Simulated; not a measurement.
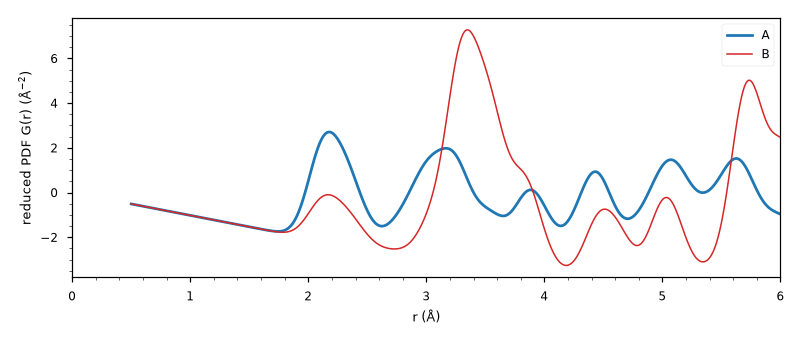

Two calculated pair distribution functions of the same structure of Hf₃N₄, one with X-ray weights (atomic numbers) and one with neutron weights (tabulated coherent scattering lengths, natural isotope mix where the element has one), both with peak width σ = 0.12 Å. Basis of the simulation: the geometry relaxed with the program, DFT PBE, scalar-relativistic, plane waves, PAW.

```
CELL_PARAMETERS angstrom
9.85356 0.00000 0.00000
0.00000 3.25063 0.00000
0.00000 0.00000 10.74123
ATOMIC_POSITIONS crystal
Hf 0.06979 0.75000 0.87500
Hf 0.10634 0.75000 0.40680
Hf 0.22672 0.75000 0.14584
Hf 0.27328 0.25000 0.64584
Hf 0.39366 0.25000 0.90680
Hf 0.43021 0.25000 0.37500
Hf 0.56979 0.75000 0.62500
Hf 0.60634 0.75000 0.09320
Hf 0.72672 0.75000 0.35416
Hf 0.77328 0.25000 0.85416
Hf 0.89366 0.25000 0.59320
Hf 0.93021 0.25000 0.12500
N 0.00868 0.75000 0.22464
N 0.10320 0.25000 0.52989
N 0.14158 0.25000 0.01749
N 0.23857 0.25000 0.28492
N 0.26143 0.75000 0.78492
N 0.35842 0.75000 0.51749
N 0.39680 0.75000 0.02989
N 0.49132 0.25000 0.72464
N 0.50868 0.75000 0.27536
N 0.60320 0.25000 0.97011
N 0.64158 0.25000 0.48251
N 0.73857 0.25000 0.21508
N 0.76143 0.75000 0.71508
N 0.85842 0.75000 0.98251
N 0.89680 0.75000 0.47011
N 0.99132 0.25000 0.77536
```

> Which curve is the neutron PDF?

Curve A is the neutron PDF and B the X-ray PDF. The weight that changes most is that of Hf–Hf (first at 3.04 Å): 0.78 for X-rays, 0.15 for neutrons.

> Give the weight with which each partial g(r) enters the total (Faber–Ziman weights, summing to 1).

```tsv
pair	X-ray	neutron
Hf–Hf	0.78	0.15
Hf–N	0.20	0.47
N–N	0.01	0.38
```

Scattering lengths used: Hf 7.70 fm, N 9.36 fm.

Time and hardware: the PBE cell relaxation behind this (28 atoms in its input) needed 4.2 min of wall time on 4 threads of Intel Xeon Platinum 8259CL (Skylake/Cascade Lake), with a peak memory of 3.6 GiB. Command: `dft run input.yaml --threads 4 --pin off --max-ram 10240MiB --backend cpu --events-out ev --progress --plain --runs-dir out`. The host was shared, so the time is rough. The program was a development build.
